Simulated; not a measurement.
Read the following structure.

```
CELL_PARAMETERS angstrom
4.31783 0.00000 0.00000
0.00000 4.31783 0.00000
0.00000 0.00000 7.97861
ATOMIC_POSITIONS crystal
Sn 0.00000 0.00000 0.00000
F 0.00000 0.00000 0.28685
F 0.50000 0.50000 0.21315
F 0.00000 0.50000 0.00000
F 0.50000 0.00000 0.00000
Sn 0.50000 0.50000 0.50000
F 0.50000 0.50000 0.78685
F 0.00000 0.00000 0.71315
F 0.50000 0.00000 0.50000
F 0.00000 0.50000 0.50000
```

What crystal do these data define?

Its composition is SnF₄. The symmetry is that of I4/mmm (No. 139), on a body-centred tetragonal lattice. Content of the cell: 2 Sn, 8 F (Z = 2). The polyhedra are SnF6 octahedra; they share corners. Sn is surrounded by six F in a distorted octahedral arrangement at 2.16 to 2.29 Å. F takes two kinds of site: 4e with one Sn at 2.29 Å; 4c with two Sn in a linear arrangement at 2.16 Å. The contacts within bonding distance build SnF4 layers parallel to (001).

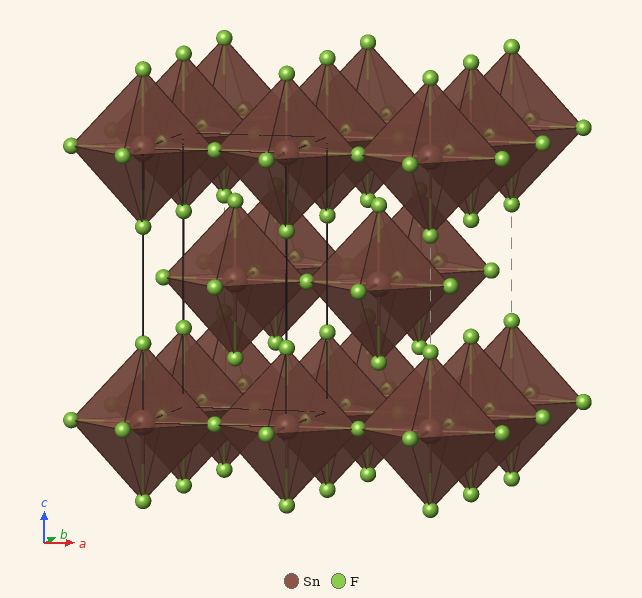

Crystal structure, polyhedral style, seen slightly off an axis. The solid frame is a single conventional unit cell within a 2×2×1 block. Some atoms of the next cells are drawn as well.

It goes back to a structure as deposited in the Crystallography Open Database. The cell was then strained or its atoms displaced on purpose. An electronic-structure calculation with the program was run on it.

At this level of theory the cell isn't at rest (stretched, at -16 GPa and forces up to 3.3 eV/Å), so its distances can differ from those at equilibrium, the more so the softer the solid.

The PBE single point behind this (5 atoms in its input) needed 13 s of wall time on one thread (processor not recorded). The program was a development build.
